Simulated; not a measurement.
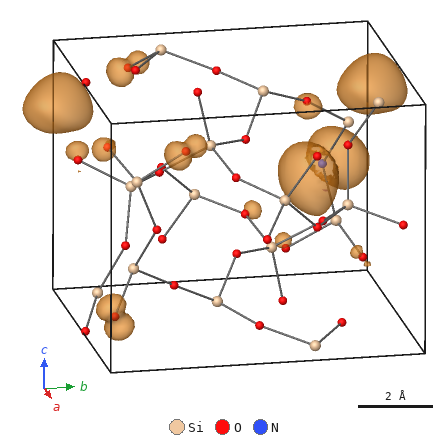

Si16NO30 (cell with a defect). Isosurfaces of the spin density at +0.02 (orange) and −0.02 e/Å³ (purple), seen slightly off an axis. Sticks mark near contacts.

PAW files of the earlier set (soft_1); spin-polarised.

Level of theory: DFT PBE, scalar-relativistic, plane waves, PAW.

> Which atoms carry the moments, and with what signs?

The largest spin moments sit on N: +0.4 μB in one cell of 47 atoms: with much of the spin spread outside that site. The cell of the calculation (47 atoms) carries 1.0 μB of net spin moment.

The PBE relaxation behind this (47 atoms in its input) took 72 s of wall time on 4 threads of Arm Neoverse V1, with a peak memory of 1.8 GiB. The host was shared, and the program was a development build.
